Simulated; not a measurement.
# TlCl: what the fields show

```cif
data_structure
_symmetry_space_group_name_H-M 'P 1'
_symmetry_Int_Tables_number 1
_cell_length_a 6.4391
_cell_length_b 6.4391
_cell_length_c 6.4391
_cell_angle_alpha 90.000
_cell_angle_beta 90.000
_cell_angle_gamma 90.000
_cell_volume 266.98
loop_
_atom_site_label
_atom_site_type_symbol
_atom_site_fract_x
_atom_site_fract_y
_atom_site_fract_z
_atom_site_occupancy
Tl1 Tl 0.00000 0.00000 0.00000 1
Tl2 Tl 0.50000 0.50000 0.00000 1
Tl3 Tl 0.50000 0.00000 0.50000 1
Tl4 Tl 0.00000 0.50000 0.50000 1
Cl1 Cl 0.50000 0.00000 0.00000 1
Cl2 Cl 0.00000 0.50000 0.00000 1
Cl3 Cl 0.00000 0.00000 0.50000 1
Cl4 Cl 0.50000 0.50000 0.50000 1
```

Space group Fm-3m; a structure from a database of computed crystals, not necessarily the ambient phase; the program warned that a starting moment wasn't kept; spin-polarised, but the moments vanished.

All numbers below come from an electronic-structure code, Kohn-Sham DFT of a periodic cell, rPW86-PBE with rVV10, built-in PAW polarizable.

In a PAW calculation such maps are meaningful between the atoms, not at the nuclei.

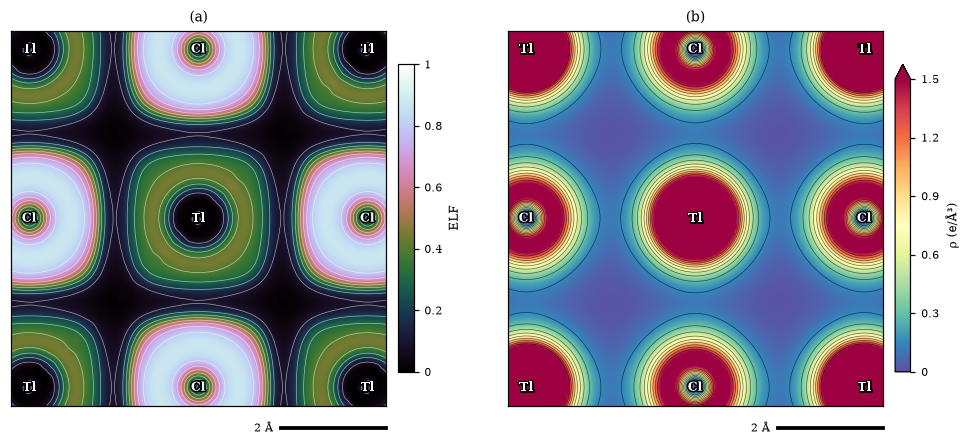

Figure 1. (a) ELF; (b) valence electron density on the (010) plane of the conventional cell.

### What do the fields say about this system?

Atoms in the plane: Tl and Cl. Tl–Cl (3.22 Å): ρ at the midpoint is about 0.12 e/Å³; the ELF is about 0.10 at the midpoint; no shared electron pair shows on this line. Between the atoms the lowest density in this plane is 0.02 e/Å³.

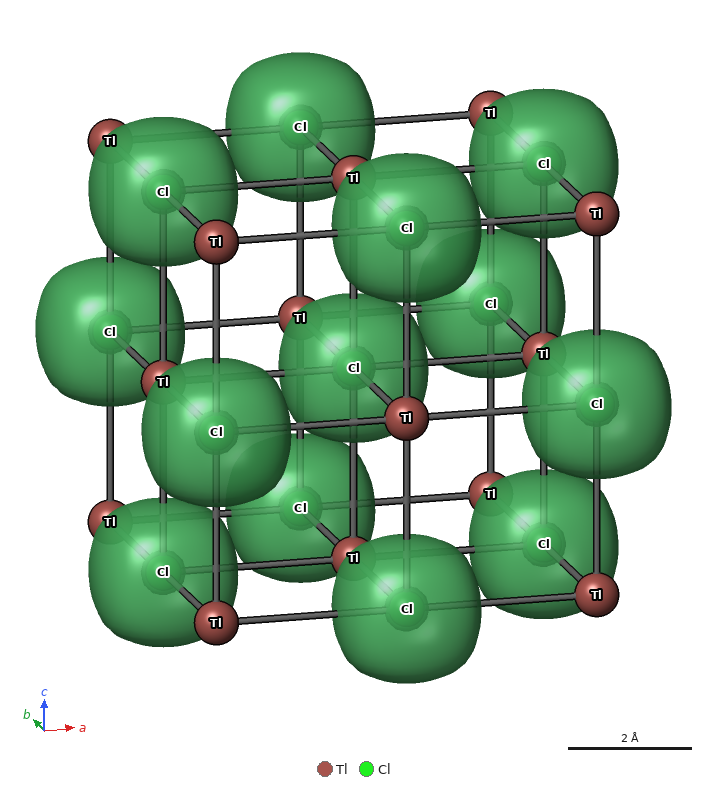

Figure 2. Isosurface of the ELF at 0.65 (green), seen slightly off an axis. Only the valence region is drawn (cores and ρ < 0.01 e/Å³ removed). Sticks mark near contacts.

### Where are the electrons localised?

The surface consists of four regions wrapped around Cl (the valence shell of each), counted in one cell of 8 atoms. Any copies at cell faces, edges or corners count once.

### Does the calculation make it a metal, or give it a gap?

It is gapped, with a Kohn–Sham gap of 2.5 eV on the k-point mesh, an upper bound to the gap of this method.

Time and hardware: the run behind this (2 atoms in its input) needed 3 s (wall time) on 2 threads of Arm Neoverse V2, with a peak memory of 0.41 GiB. Launch command: `dft run input.yaml --threads 2 --pin off --max-ram 5120MiB --backend cpu --events-out ev --progress --plain --runs-dir out`. The host was shared, so the time is rough. The program was a development build.
